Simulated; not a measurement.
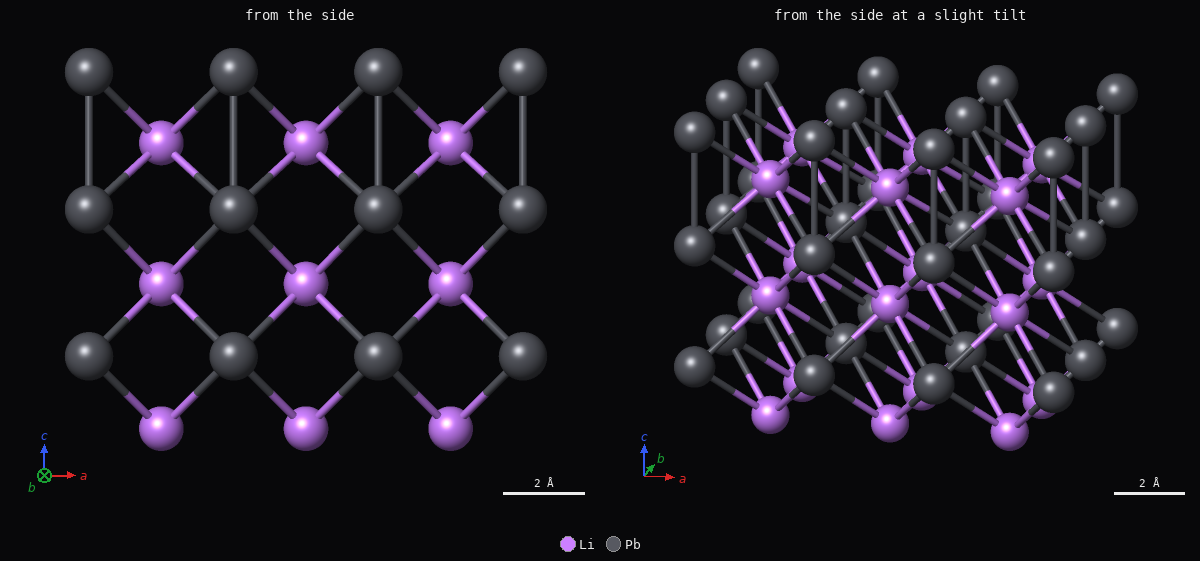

A ball-and-stick picture of a periodic slab, seen from the side and from the side at a slight tilt. The surface normal points up in side views; the vacuum is left out. 3×2 cells are drawn in the plane, with atoms at the edges repeated.

The cell holds 3 Li, 3 Pb. The slab was cut from bulk LiPb (Pm-3m).

Are the two faces alike, and what ends them?

The top face ends in Pb, the bottom face in Li. The faces differ, so the slab can carry a dipole.

How far does the slab extend along the normal?

About 9 Å from the lowest to the highest atom.

Give the sequence of planes from the top.

Six planes: Pb / Li / Pb / Li / Pb / Li.

What facet is shown?

(1 0 0).

Theory: DFT PBE, scalar-relativistic, plane waves, PAW. Numerical settings: a kinetic-energy cutoff of 420 eV, an 8×8×1 sampling of the Brillouin zone, Gaussian smearing of 0.1 eV, no spin polarisation.

What work functions does the calculation give?

3.85 eV at the top and 2.47 eV at the bottom.

Origin of the cell: a structure as deposited in the Crystallography Open Database, from which, or from its relaxed cell, a slab was cut. The atoms were relaxed in a fixed cell with DFT PBE, scalar-relativistic, plane waves, PAW, but for three held in place.

A run of the PBE relaxation behind this (6 atoms in its input) needed 44 s of wall time on one thread (processor not recorded). The program was a development build.
